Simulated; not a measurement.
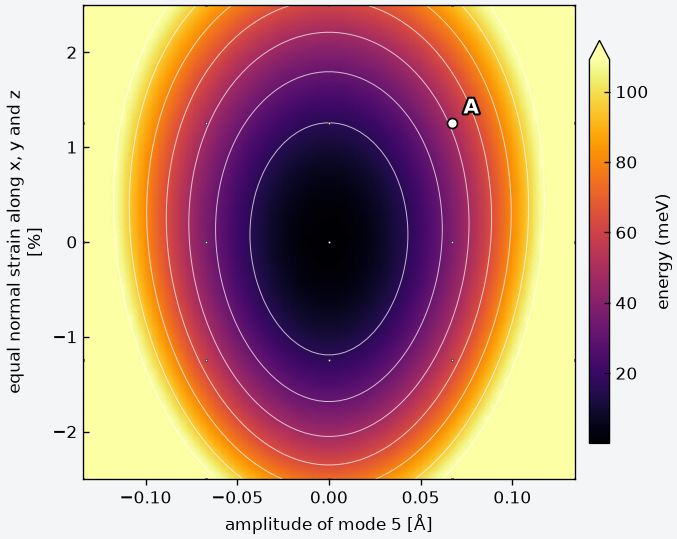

TiZn (Pm-3m, No. 221; 2 atoms in the cell). 
- The energy is mapped over a normal mode and a strain (zone-centre modes of the 2-atom cell of this scan) (x, y and z along the cube axes).
- The first coordinate is: amplitude of mode 5 (234 cm⁻¹), largest displacement in the unstrained cell; the second: equal normal strain along x, y and z.
- Nothing is relaxed (the pattern is fixed in fractional coordinates).
- The scan uses a 5 × 5 grid; 15 points were computed and 10 follow by symmetry.
- Points are written as (first, second).
- Energies: meV per cell, counted from the lowest grid point.
- Method: DFT r2SCAN, scalar-relativistic, plane waves, PAW. Settings: cutoff 520 eV, k-mesh 14×14×14, gaussian smearing 0.15 eV, no spin polarisation.

The picture shows a smooth colour map with a few white contour lines, dots at the grid points, one colour for all values above the top of the scale, the point A. Between grid points the surface is interpolated.

> Is A at rest? If not, where is it pushed?

A, at (0.067 Å, 1.25 %), is not a stationary point. The computed force is 1000 meV for each Å towards smaller values of the first coordinate and 22 meV for each 1 % towards smaller values of the second coordinate.

The run behind this (2 atoms in its input) took 6.1 min of wall time on one thread of AMD EPYC 7R43 (Zen 3). Command: `dft run input.yaml --threads 1 --pin off --max-ram 2048MiB --backend cpu --events-out ev --progress --plain --runs-dir out`. The host was shared with other jobs. The program was a development build.
